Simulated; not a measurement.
# A series of single points on TiAl

System: TiAl (Cmmm, 4 atoms in the cell).
Method: DFT PBE, scalar-relativistic, plane waves, PAW, no spin polarisation.

The 8 runs differ only in the geometry, by a shift of atoms along one path in a fixed cell. The shift s is measured from run 5: Ti1 moves along the Cartesian direction (0.00, 0.00, 1.00), and Ti2, Al3 and Al4 with it in fixed proportion. The structure derives from an entry of the Crystallography Open Database.

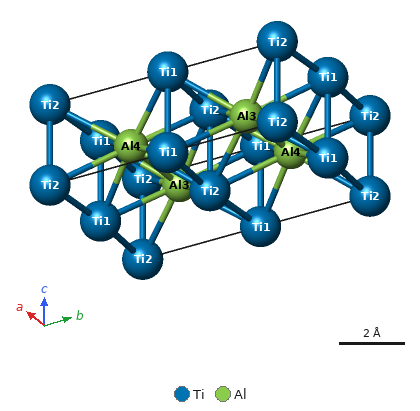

Figure 1. The structure of run 5 (ball-and-stick view of the cell 2 times as large as that of the calculation, set on its symmetry axes, seen at an oblique angle; atoms are numbered from 1 in the order of the input).

## Input of run 5
```yaml
crystal:
  lattice:
    - [-2.8220914054, 0.0, 0.0]
    - [0.0, 2.8220914054, 4.076765125]
    - [0.0, 2.8220914054, -4.076765125]
  atoms:
    - { symbol: Ti, position: [1.0, 0.5091984696, 0.4908015304] }
    - { symbol: Ti, position: [1.0, -0.0091984696, 0.0091984696] }
    - { symbol: Al, position: [0.5, 0.4895716288, -0.0104283712] }
    - { symbol: Al, position: [0.5, 0.0104283712, 0.5104283712] }
basis:
  ecutwfc: 420
kpoints:
  mp_grid: { grid: [22, 14, 14] }
hamiltonian:
  xc: pbe
scf:
  occupations: { method: gaussian, width: 0.15 }
output:
  forces: true
  stress: true
  eigenvalues: true
```

Command:
```bash
dft run input.yaml --threads 2 --pin off --max-ram 5120MiB --backend cpu --events-out ev --progress --plain --runs-dir out
```

Lattice vectors (Å) and fractional positions of run 5:
```
  -2.822091    0.000000    0.000000
   0.000000    2.822091    4.076765
   0.000000    2.822091   -4.076765
Ti  1.000000  0.509198  0.490802
Ti  1.000000 -0.009198  0.009198
Al  0.500000  0.489572 -0.010428
Al  0.500000  0.010428  0.510428
```

Run 6 differs from it as follows:
```diff
-    - { symbol: Ti, position: [1.0, 0.5091984696, 0.4908015304] }
-    - { symbol: Ti, position: [1.0, -0.0091984696, 0.0091984696] }
-    - { symbol: Al, position: [0.5, 0.4895716288, -0.0104283712] }
-    - { symbol: Al, position: [0.5, 0.0104283712, 0.5104283712] }
+    - { symbol: Ti, position: [1.0, 0.5153307826, 0.4846692174] }
+    - { symbol: Ti, position: [1.0, -0.0153307826, 0.0153307826] }
+    - { symbol: Al, position: [0.5, 0.4826193813, -0.0173806187] }
+    - { symbol: Al, position: [0.5, 0.0173806187, 0.5173806187] }
```

## Results, with one run withheld

```csv
run,shift s of Ti1 (Å),"free energy per atom, from the lowest run given (meV)",pressure (GPa),force along the path (eV/Å)
1,−0.2750,60.68,0.99,2.683
2,−0.1750,13.36,0.23,1.174
3,−0.0500,0.00,0.04,−0.276
4,−0.0250,2.61,0.08,−0.560
5,0.0000,7.03,0.14,−0.857
6,0.0500,?,?,?
7,0.0750,32.32,0.52,−1.875
8,0.1000,45.24,0.73,−2.264
```

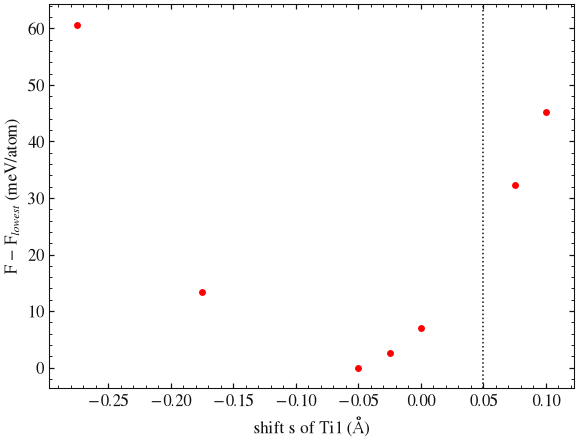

Figure 2. Free energy per atom of the runs given; the dotted line marks run 6.

Fit the runs given and predict run 6.

A cubic polynomial in the coordinate, fitted to the 7 runs given, misses them by at most 0.46 meV per atom. With x = s + 0.0500, it reads F = −0.44667 + 80.201 x + 1512.8 x² − 221.3 x³ (meV per atom). At run 6 it gives 22.48 meV per atom, and the run itself gives 21.75. The slope of the fit gives a force −dF/ds of −1.504 eV/Å along the path (summed over the atoms that move), and the printed forces give −1.513 eV/Å. The fit has its minimum at s = −0.0764 Å.

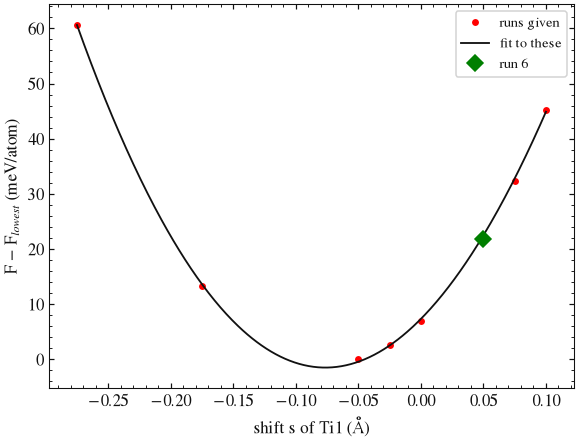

Figure 3. The fit and the withheld run.

## Output, shortened to warnings, some set-up lines, iterations and results (run 6)
```
Basis set: ecut = 420 eV, 1289 PW (Γ), exchange–correlation on 40×72×72 points (8 copies of the dense FFT grid, shifted against one another)
Symmetry: 8 space group operations
k-points: 684 of 4312
Initial density: superposition of atomic densities (neutral atoms: chi_scale 0, normalization atom), corrected by the library's trained network
[...]
SCF iter   1: F=—  HF=-6075.889492 eV  |F-HF|=—  |Δ(HF+E_count)|=         —  Δρ=3.26e-3  dr2=5.36e-3  ethr=1.77e-3  ⟨swp⟩=5.3  Hψ=60977  notcnv=0
SCF iter   2: F=—  HF=-6075.889064 eV  |F-HF|=—  |Δ(HF+E_count)|=   4.28e-4  Δρ=1.69e-3  dr2=1.19e-3  ethr=1.79e-5  ⟨swp⟩=1.2  Hψ=18783  notcnv=0
SCF iter   3: F=—  HF=-6075.889151 eV  |F-HF|=—  |Δ(HF+E_count)|=   8.62e-5  Δρ=3.58e-4  dr2=7.08e-5  ethr=3.97e-6  ⟨swp⟩=2.4  Hψ=17287  notcnv=0
SCF iter   4: F=—  HF=-6075.889226 eV  |F-HF|=—  |Δ(HF+E_count)|=   7.58e-5  Δρ=7.88e-5  dr2=3.54e-6  ethr=2.36e-7  ⟨swp⟩=2.0  Hψ=16889  notcnv=0
SCF iter   5: F=—  HF=-6075.889226 eV  |F-HF|=—  |Δ(HF+E_count)|=   2.10e-7  Δρ=1.63e-5  dr2=1.79e-7  ethr=1.18e-8  ⟨swp⟩=2.2  Hψ=17250  notcnv=0
SCF iter   6: F=-6075.889226 eV  HF=-6075.889226 eV  |F-HF|=4.75e-9  |Δ(HF+E_count)|=   2.05e-8  Δρ=3.73e-6  dr2=9.57e-9  ethr=3.33e-10  ⟨swp⟩=4.6  Hψ=46031  notcnv=0
SCF 1 converged in 6 iterations: F = -6075.889226 eV  dr2 = 9.57e-9
SCF converged after 6 iterations
Free energy (F): -6075.889226 eV
Harris-Foulkes:  -6075.889226 eV  (|F-HF|=4.75e-9)
Internal energy: -6075.847176 eV  (E = F + TS)
E sigma→0 (E₀):  -6075.868201 eV
Entropy (-TS):   -0.042050 eV (-10.513 meV/atom)
Fermi energy:    10.971574 eV
--- Per-component energies (eV) ---
  E_band       = -329.918321
  E_kinetic    = 592.899180
  E_local      = -2152.818474  (includes V_loc(G=0)·N_el)
  E_nonlocal   = 38.362732
  E_hartree    = 922.700323
  E_xc         = -275.467508
  E_vxc        = -303.204472  (∫ρ·V_xc dr)
  E_paw        = -3031.124255  (= ΣΔE_a)
  E_vpaw       = -350.555568  (= ΣTr[D̂ρ^β])
  E_aug_tail   = 0.000256  (compensation charges beyond the density's cutoff)
  E_ewald      = -2170.399430
  E_smearing   = -0.042050  (= −TS)
  E_closure    = 0.000000  (closes the sum)
  Σ components = -6075.889226   (vs F -6075.889226, Δ=0.00e0)
--- Forces (eV/Å), atoms counted from 1 ---
  atom   1  Ti     0.00000000     0.00000000    -0.52800236
  atom   2  Ti     0.00000000     0.00000000     0.52800236
  atom   3  Al     0.00000000     0.29106063     0.00000000
  atom   4  Al     0.00000000    -0.29106063     0.00000000
  max |Σ_I F_I| component: 0.00e0 eV/Å
--- Stress (GPa, compression-positive) ---
       -0.539753       0.000000       0.000000
        0.000000       2.814867       0.000000
        0.000000       0.000000      -1.195114
  P = ⅓ Tr σ = 0.3600 GPa (3.600 kbar)
```

Run times: 8 timed runs behind this (PBE single point; inputs of 4 atoms) needed 58 to 77 s of wall time each (median 66 s), on 2 threads of Intel Xeon at 2.5 GHz (Skylake/Cascade Lake). The hosts were shared, so the times are rough. The program was a development build.
